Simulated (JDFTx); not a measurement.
## TiSi: geometry relaxation (part 1 of 2)

- system: TiSi (2 atoms in the cell)
- method: Kohn-Sham DFT of a periodic cell, TPSS, SG15-PBE-1.2, no spin polarisation (JDFTx 1.7.0 (patched build))

The structure derives from a Materials Project entry.

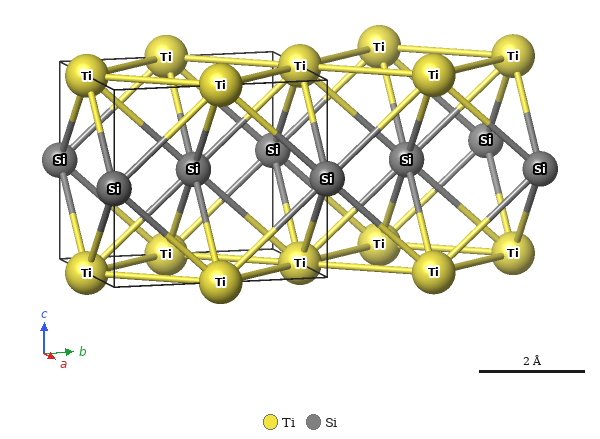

The input geometry (ball-and-stick view of the cell 2 times as large as that of the calculation, set on its symmetry axes, repeated 1 × 2 × 1, seen slightly off an axis). An atom can appear more than once, as a periodic image.

Summary:

| quantity | value |
| --- | --- |
| outcome | converged |
| space group (tolerance 0.01 Å) | Cmmm (65) |
| electrons treated | 16 |
| free energy | −1677.9705 eV |
| Fermi energy | 14.101 eV |
| gap on the k-point mesh | none (metallic) |
| pressure | −0.02 GPa |
| final volume | 28.07 Å³ |
| largest force (length of the vector) at the end | under 0.001 eV/Å |
| final cell | a = 2.705 Å, b = 2.705 Å, c = 3.851 Å, α = 90.00°, β = 90.00°, γ = 94.83° |
| hardware | 1 thread of Intel Xeon @ 2.70GHz, 189 GiB of memory available, shared host |

Remarks:

Settings noted for this run: functional set to TPSS. The settings depart from the standard set-up of this series, which can bear on the numbers. Points of doubt noted for this run: coarse mesh; metagga forces on grid.

Input file:
```
lattice \
    3.4320790136     3.4320790136     0.0000000000 \
   -4.0017293949     4.0017293949     0.0000000000 \
    0.0000000000     0.0000000000     7.1883934562
coords-type Cartesian
ion Ti     3.4320790136     0.0000000000     0.0000000000 1
ion Si     0.0000000000     0.0000000000     3.5941967281 1

ion-species pseudo/Ti.upf
ion-species pseudo/Si.upf
elec-cutoff 40 320
elec-ex-corr mgga-TPSS
kpoint-folding 3 3 2
elec-smearing Fermi 0.0018374661
elec-n-bands 14
electronic-SCF nIterations 100 energyDiffThreshold 1e-09
electronic-minimize nIterations 30 energyDiffThreshold 1e-7
forces-output-coords Cartesian
lattice-minimize nIterations 40 energyDiffThreshold 1e-6

dump-name run.$VAR
dump End Ecomponents EigStats BandEigs Kpoints Forces Stress ElecDensity KEdensity
```

Run as:
```bash
jdftx -c 1 -i TiSi.in -o TiSi.out
```

Log:
```
*************** JDFTx 1.7.0 (patched build) ***************

Input parsed successfully to the following command list (including defaults):
[... the input with its defaults ...]

---------- Setting up symmetries ----------

Found 8 point-group symmetries of the bravais lattice
Found 8 space-group symmetries with basis
Applied RMS atom displacement 2.82161e-16 bohrs to make symmetries exact.

---------- Initializing the Grid ----------
R =
[      3.43208      3.43208            0  ]
[     -4.00173      4.00173            0  ]
[            0            0      7.18839  ]
unit cell volume = 197.454
G =
[   0.915361  -0.785059          0  ]
[   0.915361   0.785059         -0  ]
[         -0          0   0.874074  ]
Minimum fftbox size, Smin = [  44  44  60  ]
Chosen fftbox size, S = [  48  48  60  ]

---------- Initializing tighter grid for wavefunction operations ----------
R =
[      3.43208      3.43208            0  ]
[     -4.00173      4.00173            0  ]
[            0            0      7.18839  ]
unit cell volume = 197.454
G =
[   0.915361  -0.785059          0  ]
[   0.915361   0.785059         -0  ]
[         -0          0   0.874074  ]
Minimum fftbox size, Smin = [  32  32  44  ]
Chosen fftbox size, S = [  32  32  48  ]

---------- Exchange Correlation functional ----------
Initalized TPSS mGGA exchange.
Initalized TPSS mGGA correlation.

---------- Setting up pseudopotentials ----------
Width of ionic core gaussian charges (only for fluid interactions / plotting) set to 0

Reading pseudopotential file 'pseudo/Ti.upf':
  'Ti' pseudopotential, 'PBE' functional
  Generated using ONCVPSP code by D. R. Hamann
  12 valence electrons, 0 orbitals, 6 projectors, 602 radial grid points, with lMax = 2
  Core radius for overlap checks: 2.07 bohrs.

Reading pseudopotential file 'pseudo/Si.upf':
  'Si' pseudopotential, 'PBE' functional
  Generated using ONCVPSP code by D. R. Hamann
  4 valence electrons, 0 orbitals, 4 projectors, 602 radial grid points, with lMax = 1
  Core radius for overlap checks: 2.98 bohrs.

Initialized 2 species with 2 total atoms.

Folded 1 k-points by 3x3x2 to 18 k-points.

---------- Setting up k-points, bands, fillings ----------
Reduced to 8 k-points under symmetry.
Computing the number of bands and number of electrons
Calculating initial fillings.
nElectrons:  16.000000   nBands: 14   nStates: 8

----- Setting up reduced wavefunction bases (one per k-point) -----
average nbasis = 2388.833 , ideal nbasis = 2385.892

---------- Setting up ewald sum ----------
Optimum gaussian width for ewald sums = 2.069636 bohr.
Real space sum over 1089 unit cells with max indices [  5  5  4  ]
Reciprocal space sum over 1815 terms with max indices [  5  5  7  ]

---------- Allocating electronic variables ----------
Initializing wave functions:  (No orbitals for LCAO)  bandwidth-limited random numbers

--------- Lattice Minimization ---------

Setting the auxilliary hamiltonian equal to the subspace hamiltonian.

-------- Electronic minimization -----------
Will mix electronic and kinetic density at each iteration.
	FillingsUpdate:  mu: +1.080483245  nElectrons: 16.000000
	FillingsUpdate:  mu: -0.881079771  nElectrons: 16.000000
SCF: Cycle:  0   F: -52.309266738888461   dF: -1.465e+01   |Residual|: 8.607e+00   |deigs|: 2.038e+00
	FillingsUpdate:  mu: -0.554272349  nElectrons: 16.000000
SCF: Cycle:  1   F: -49.291102860705621   dF: +3.018e+00   |Residual|: 1.157e+01   |deigs|: 7.872e-01
	FillingsUpdate:  mu: -2.230051563  nElectrons: 16.000000
SCF: Cycle:  2   F: -39.592576842227466   dF: +9.699e+00   |Residual|: 2.630e+01   |deigs|: 1.461e+00
	FillingsUpdate:  mu: +1.146147726  nElectrons: 16.000000
SCF: Cycle:  3   F: -23.462653165188875   dF: +1.613e+01   |Residual|: 1.621e+01   |deigs|: 3.174e+00
	FillingsUpdate:  mu: +0.687199144  nElectrons: 16.000000
SCF: Cycle:  4   F: -59.893957533488411   dF: -3.643e+01   |Residual|: 4.165e+00   |deigs|: 6.387e-01
	FillingsUpdate:  mu: +0.650621498  nElectrons: 16.000000
SCF: Cycle:  5   F: -60.874905449701963   dF: -9.809e-01   |Residual|: 3.181e+00   |deigs|: 4.845e-02
	FillingsUpdate:  mu: +0.624955137  nElectrons: 16.000000
SCF: Cycle:  6   F: -61.187408598191027   dF: -3.125e-01   |Residual|: 2.736e+00   |deigs|: 4.286e-02
	FillingsUpdate:  mu: +0.562593769  nElectrons: 16.000000
SCF: Cycle:  7   F: -61.509196112244119   dF: -3.218e-01   |Residual|: 1.475e+00   |deigs|: 4.067e-02
	FillingsUpdate:  mu: +0.502540124  nElectrons: 16.000000
SCF: Cycle:  8   F: -61.525261178344714   dF: -1.607e-02   |Residual|: 5.407e-01   |deigs|: 9.785e-02
	FillingsUpdate:  mu: +0.495481829  nElectrons: 16.000000
SCF: Cycle:  9   F: -61.535647034135081   dF: -1.039e-02   |Residual|: 5.530e-01   |deigs|: 1.873e-02
	FillingsUpdate:  mu: +0.504983744  nElectrons: 16.000000
SCF: Cycle: 10   F: -61.590022553332773   dF: -5.438e-02   |Residual|: 3.978e-01   |deigs|: 1.312e-02
	FillingsUpdate:  mu: +0.504551541  nElectrons: 16.000000
SCF: Cycle: 11   F: -61.593186525006622   dF: -3.164e-03   |Residual|: 4.939e-01   |deigs|: 3.177e-02
	FillingsUpdate:  mu: +0.510161097  nElectrons: 16.000000
SCF: Cycle: 12   F: -61.648830022630932   dF: -5.564e-02   |Residual|: 2.291e-01   |deigs|: 9.177e-03
	FillingsUpdate:  mu: +0.500746673  nElectrons: 16.000000
SCF: Cycle: 13   F: -61.659221492961649   dF: -1.039e-02   |Residual|: 9.318e-02   |deigs|: 1.320e-02
	FillingsUpdate:  mu: +0.492557159  nElectrons: 16.000000
SCF: Cycle: 14   F: -61.660030990979564   dF: -8.095e-04   |Residual|: 1.321e-01   |deigs|: 9.905e-03
	FillingsUpdate:  mu: +0.493657727  nElectrons: 16.000000
SCF: Cycle: 15   F: -61.660223446086555   dF: -1.925e-04   |Residual|: 1.112e-01   |deigs|: 1.203e-03
	FillingsUpdate:  mu: +0.497104521  nElectrons: 16.000000
SCF: Cycle: 16   F: -61.660890796275787   dF: -6.674e-04   |Residual|: 3.804e-02   |deigs|: 3.677e-03
	FillingsUpdate:  mu: +0.498464273  nElectrons: 16.000000
SCF: Cycle: 17   F: -61.660983679709965   dF: -9.288e-05   |Residual|: 1.042e-02   |deigs|: 1.496e-03
	FillingsUpdate:  mu: +0.499231291  nElectrons: 16.000000
SCF: Cycle: 18   F: -61.660982200295386   dF: +1.479e-06   |Residual|: 8.763e-03   |deigs|: 8.431e-04
	FillingsUpdate:  mu: +0.498831814  nElectrons: 16.000000
SCF: Cycle: 19   F: -61.660988313923248   dF: -6.114e-06   |Residual|: 1.738e-03   |deigs|: 4.071e-04
	FillingsUpdate:  mu: +0.498825300  nElectrons: 16.000000
SCF: Cycle: 20   F: -61.660988521916899   dF: -2.080e-07   |Residual|: 1.520e-03   |deigs|: 2.052e-05
	FillingsUpdate:  mu: +0.498720309  nElectrons: 16.000000
SCF: Cycle: 21   F: -61.660988673842006   dF: -1.519e-07   |Residual|: 8.590e-04   |deigs|: 1.245e-04
	FillingsUpdate:  mu: +0.498766265  nElectrons: 16.000000
SCF: Cycle: 22   F: -61.660988757221105   dF: -8.338e-08   |Residual|: 1.215e-04   |deigs|: 6.206e-05
	FillingsUpdate:  mu: +0.498768566  nElectrons: 16.000000
SCF: Cycle: 23   F: -61.660988758538721   dF: -1.318e-09   |Residual|: 4.136e-05   |deigs|: 5.712e-06
	FillingsUpdate:  mu: +0.498768110  nElectrons: 16.000000
SCF: Cycle: 24   F: -61.660988759123612   dF: -5.849e-10   |Residual|: 1.858e-05   |deigs|: 1.535e-05
	FillingsUpdate:  mu: +0.498768004  nElectrons: 16.000000
SCF: Cycle: 25   F: -61.660988759262160   dF: -1.385e-10   |Residual|: 3.943e-06   |deigs|: 1.177e-05
SCF: Converged (|Delta E|<1.000000e-09 for 2 iters).

Setting wave functions to eigenvectors of Hamiltonian
# Lattice vectors:
R =
[      3.43208      3.43208            0  ]
[     -4.00173      4.00173            0  ]
[            0            0      7.18839  ]
unit cell volume = 197.454

# Strain tensor in Cartesian coordinates:
[            0            0            0  ]
[            0            0            0  ]
[            0            0            0  ]

# Stress tensor in Cartesian coordinates [Eh/a0^3]:
[ -2.58694e-05            0            0  ]
[            0  0.000538379            0  ]
[            0            0 -0.000109749  ]

# Ionic positions in cartesian coordinates:
ion Ti   3.432079013600000   0.000000000000000   0.000000000000000 1
ion Si   0.000000000000000   0.000000000000000   3.594196728100001 1

# Forces in Cartesian coordinates:
force Ti   0.000000000000000   0.000000000000000   0.000000000000000 1
force Si   0.000000000000000   0.000000000000000   0.000000000000000 1

# Energy components:
   Eewald =      -45.0376708455829231
       EH =       14.4008930257257735
     Eloc =      -41.4895496159311108
      Enl =       -4.6644743524610623
      Exc =       -8.4179745234909102
       KE =       23.5480983511615314
-------------------------------------
     Etot =      -61.6606779605786954
       TS =        0.0003107986834622
-------------------------------------
        F =      -61.6609887592621604

LatticeMinimize: Iter:   0  F: -61.660988759262160  |grad|_K:  1.865e-02

-------- Electronic minimization -----------
Will mix electronic and kinetic density at each iteration.
	FillingsUpdate:  mu: +0.498768004  nElectrons: 16.000000
	FillingsUpdate:  mu: +0.501550216  nElectrons: 16.000000
SCF: Cycle:  0   F: -61.661287225632393   dF: -2.481e-04   |Residual|: 3.446e-02   |deigs|: 3.031e-05
	FillingsUpdate:  mu: +0.500101647  nElectrons: 16.000000
SCF: Cycle:  1   F: -61.661323044573820   dF: -3.582e-05   |Residual|: 1.111e-02   |deigs|: 1.498e-03
	FillingsUpdate:  mu: +0.499897298  nElectrons: 16.000000
SCF: Cycle:  2   F: -61.661328037876650   dF: -4.993e-06   |Residual|: 2.568e-03   |deigs|: 2.093e-04
	FillingsUpdate:  mu: +0.499852513  nElectrons: 16.000000
SCF: Cycle:  3   F: -61.661328423197503   dF: -3.853e-07   |Residual|: 8.673e-04   |deigs|: 4.663e-05
	FillingsUpdate:  mu: +0.499881271  nElectrons: 16.000000
SCF: Cycle:  4   F: -61.661328486912176   dF: -6.371e-08   |Residual|: 4.033e-04   |deigs|: 4.236e-05
	FillingsUpdate:  mu: +0.499865916  nElectrons: 16.000000
SCF: Cycle:  5   F: -61.661328510753115   dF: -2.384e-08   |Residual|: 1.406e-04   |deigs|: 2.500e-05
	FillingsUpdate:  mu: +0.499876275  nElectrons: 16.000000
SCF: Cycle:  6   F: -61.661328516106735   dF: -5.354e-09   |Residual|: 7.091e-05   |deigs|: 1.980e-05
	FillingsUpdate:  mu: +0.499872116  nElectrons: 16.000000
SCF: Cycle:  7   F: -61.661328518611334   dF: -2.505e-09   |Residual|: 4.780e-05   |deigs|: 3.124e-05
	FillingsUpdate:  mu: +0.499872960  nElectrons: 16.000000
SCF: Cycle:  8   F: -61.661328518944423   dF: -3.331e-10   |Residual|: 2.846e-05   |deigs|: 5.040e-05
	FillingsUpdate:  mu: +0.499873452  nElectrons: 16.000000
SCF: Cycle:  9   F: -61.661328519107379   dF: -1.630e-10   |Residual|: 1.502e-05   |deigs|: 4.762e-05
SCF: Converged (|Delta E|<1.000000e-09 for 2 iters).

Setting wave functions to eigenvectors of Hamiltonian
LatticeMinimize: 	Wolfe criterion not satisfied: alpha: 1  (E-E0)/|gdotd0|: -0.97663  gdotd/gdotd0: 0.950138 (taking cubic step)

-------- Electronic minimization -----------
Will mix electronic and kinetic density at each iteration.
	FillingsUpdate:  mu: +0.499873452  nElectrons: 16.000000
	FillingsUpdate:  mu: +0.505409040  nElectrons: 16.000000
SCF: Cycle:  0   F: -61.661793728073704   dF: -9.986e-04   |Residual|: 6.891e-02   |deigs|: 1.240e-04
	FillingsUpdate:  mu: +0.502527144  nElectrons: 16.000000
SCF: Cycle:  1   F: -61.661936566837831   dF: -1.428e-04   |Residual|: 2.164e-02   |deigs|: 3.034e-03
	FillingsUpdate:  mu: +0.502154586  nElectrons: 16.000000
SCF: Cycle:  2   F: -61.661954005318556   dF: -1.744e-05   |Residual|: 5.827e-03   |deigs|: 6.550e-04
	FillingsUpdate:  mu: +0.502035783  nElectrons: 16.000000
SCF: Cycle:  3   F: -61.661955299373417   dF: -1.294e-06   |Residual|: 1.816e-03   |deigs|: 1.867e-04
	FillingsUpdate:  mu: +0.502060132  nElectrons: 16.000000
SCF: Cycle:  4   F: -61.661955421980537   dF: -1.226e-07   |Residual|: 7.890e-04   |deigs|: 9.211e-05
	FillingsUpdate:  mu: +0.502047729  nElectrons: 16.000000
SCF: Cycle:  5   F: -61.661955465385539   dF: -4.341e-08   |Residual|: 2.490e-04   |deigs|: 3.183e-04
	FillingsUpdate:  mu: +0.502046797  nElectrons: 16.000000
SCF: Cycle:  6   F: -61.661955474747728   dF: -9.362e-09   |Residual|: 1.066e-04   |deigs|: 1.352e-04
	FillingsUpdate:  mu: +0.502051021  nElectrons: 16.000000
SCF: Cycle:  7   F: -61.661955478398333   dF: -3.651e-09   |Residual|: 6.868e-05   |deigs|: 1.473e-04
	FillingsUpdate:  mu: +0.502053865  nElectrons: 16.000000
SCF: Cycle:  8   F: -61.661955479063195   dF: -6.649e-10   |Residual|: 1.630e-05   |deigs|: 8.354e-05
	FillingsUpdate:  mu: +0.502053126  nElectrons: 16.000000
SCF: Cycle:  9   F: -61.661955479386243   dF: -3.230e-10   |Residual|: 8.378e-06   |deigs|: 3.851e-05
SCF: Converged (|Delta E|<1.000000e-09 for 2 iters).

Setting wave functions to eigenvectors of Hamiltonian
# Lattice vectors:
R =
[      3.43363      3.43363            0  ]
[     -3.96417      3.96417            0  ]
[            0            0      7.20218  ]
unit cell volume = 196.065

# Strain tensor in Cartesian coordinates:
[  0.000451967            0            0  ]
[            0  -0.00938547            0  ]
[            0            0   0.00191806  ]

# Stress tensor in Cartesian coordinates [Eh/a0^3]:
[ -2.34108e-05            0            0  ]
[            0  0.000458651            0  ]
[            0            0 -9.36528e-05  ]

# Ionic positions in cartesian coordinates:
ion Ti   3.433630198778999   0.000000000000000   0.000000000000000 1
ion Si   0.000000000000000   0.000000000000000   3.601090597241813 1

# Forces in Cartesian coordinates:
force Ti   0.000000000000000   0.000000000000000   0.000000000000000 1
force Si   0.000000000000000   0.000000000000000   0.000000000000000 1

# Energy components:
   Eewald =      -45.1203442465872371
       EH =       14.3834985181331483
     Eloc =      -41.3967160318315877
      Enl =       -4.6642430479754013
      Exc =       -8.4230799614973009
       KE =       23.5592264987996423
-------------------------------------
     Etot =      -61.6616582709587391
       TS =        0.0002972084275063
-------------------------------------
        F =      -61.6619554793862434

LatticeMinimize: Iter:   1  F: -61.661955479386243  |grad|_K:  1.578e-02  alpha:  3.000e+00  linmin: -1.000e+00
```
